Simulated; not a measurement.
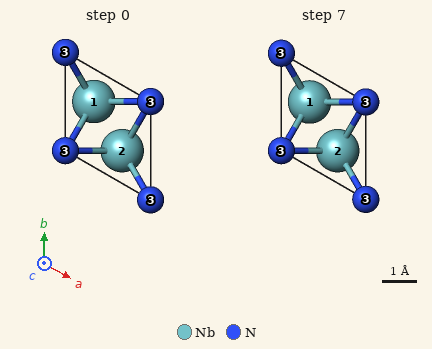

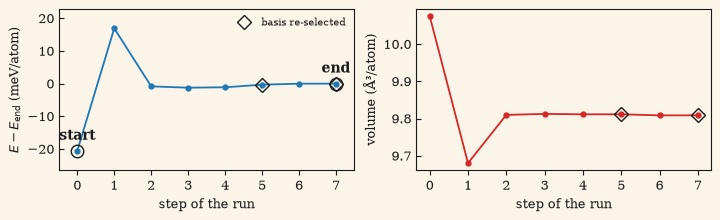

First and last geometry of a relaxation of crystalline NbN (set up in P6_3/mmc), with the history of the run. Style: ball-and-stick. Shown: the cell of the calculation, along the c axis.

Case: relaxed at 18 GPa.

Level of theory: DFT LDA, scalar-relativistic, plane waves, PAW. Settings: plane-wave cutoff 420 eV; k-point mesh 18 × 18 × 8; occupations fermi dirac; smearing width 0.15 eV; target pressure 18 GPa; no spin polarisation; cell and atoms relaxed; force threshold 0.001 eV/Å; at most 60 steps.

Read the history and describe the run.

Answer. It converged. After 5 accepted moves (7 points after the start) the energy has risen by 20.6 meV per atom. With the target pressure of 18 GPa, the enthalpy E + pV changes by −9.4 meV per atom. All forces vanish by symmetry, so only the cell relaxes. Pressure: 7.00 GPa at the start and 18.00 GPa at the end. The SCF was repeated twice at an unchanged geometry on a basis and grid sized afresh for the cell, which shifted the energy by 0.8 meV per atom at most. No atom moves by more than 0.005 Å relative to the cell. The drawn cell changes as follows: a = b 2.925 → 2.899 Å (−0.9 %), c 5.439 → 5.391 Å (−0.9 %); the volume changes by −2.6 %. Among the contacts that change: Nb–Nb 3.201 → 3.173 Å, Nb–Nb 2.925 → 2.899 Å, N–Nb 2.168 → 2.149 Å. The space group stays P6_3/mmc (No. 194). Cost: 2.3 min on 1 thread of Intel(R) Xeon(R) Processor @ 2.50GHz (Skylake/Cascade Lake) (shared host), peak memory 0.45 GiB.
